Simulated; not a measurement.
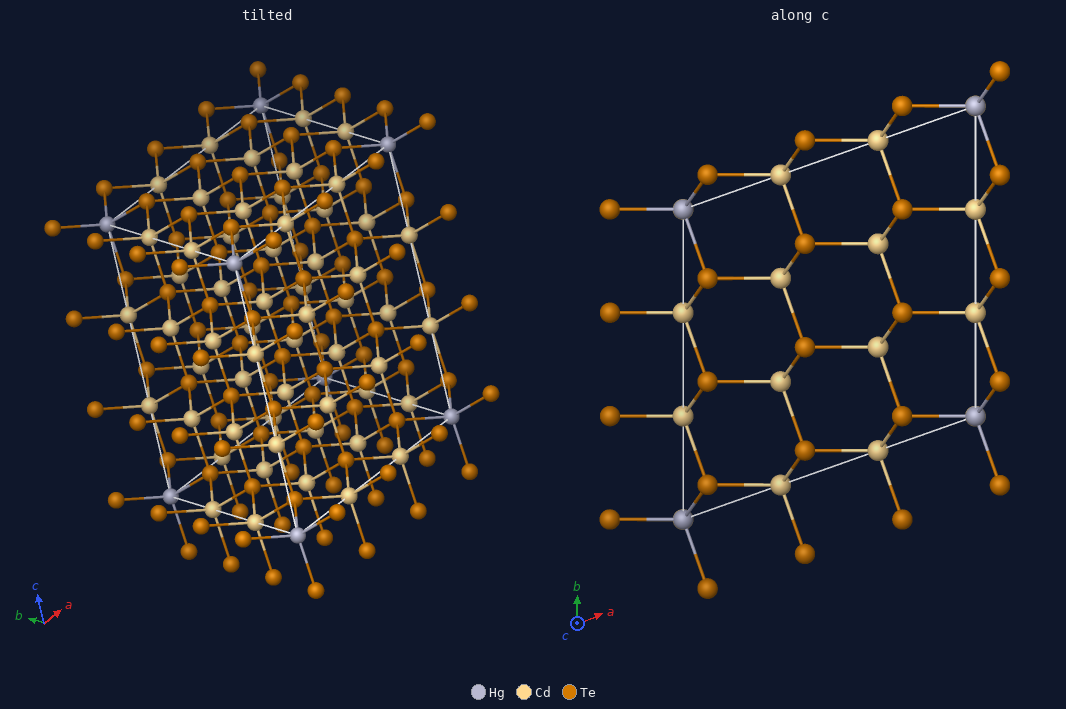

The structure above is drawn in ball-and-stick style and viewed slightly off an axis and along the c axis. The simulation cell is outlined; an atom on or near a face, edge or corner is repeated at each equivalent position. Some neighbours outside the box are added.

Cell: a = 13.322 Å, b = 13.322 Å, c = 13.322 Å, α = 60.00°, β = 60.00°, γ = 60.00°.

Sticks mark Cd–Te up to 3.43 Å, Hg–Te up to 3.44 Å (cut-off distances).

The composition is Cd₂₆HgTe₂₇.

Question: Identify the Bravais lattice.

Answer: Face-centred cubic.

Question: What is Hg bonded to?

Answer: Four Te in a tetrahedral arrangement at about 2.7 Å.

Question: How many neighbours does Cd have, and of what kind?

Answer: Each Cd has four Te in a tetrahedral arrangement at about 2.7 Å.

Question: What extended units do the bonds make?

Answer: The bonds build a three-dimensional framework.

The structure was taken from a structure as deposited in the Crystallography Open Database, repeated into a supercell with a point defect put in. The atoms were relaxed in a fixed cell with the program, DFT, PBE, plane-wave PAW, scalar-relativistic, frozen cores.

At this level of theory the cell isn't at rest (compressed, at 8 GPa), so its distances can differ from those at equilibrium, the more so the softer the solid.

The run behind this (54 atoms in its input) took 4.2 min on 4 threads of Intel Xeon Platinum 8259CL (Skylake/Cascade Lake), with a peak memory of 6 GiB. The command was `dft run input.yaml --threads 4 --pin off --max-ram 8192MiB --backend cpu --events-out ev --progress --plain --runs-dir out`. The host was shared, and the program was a development build.
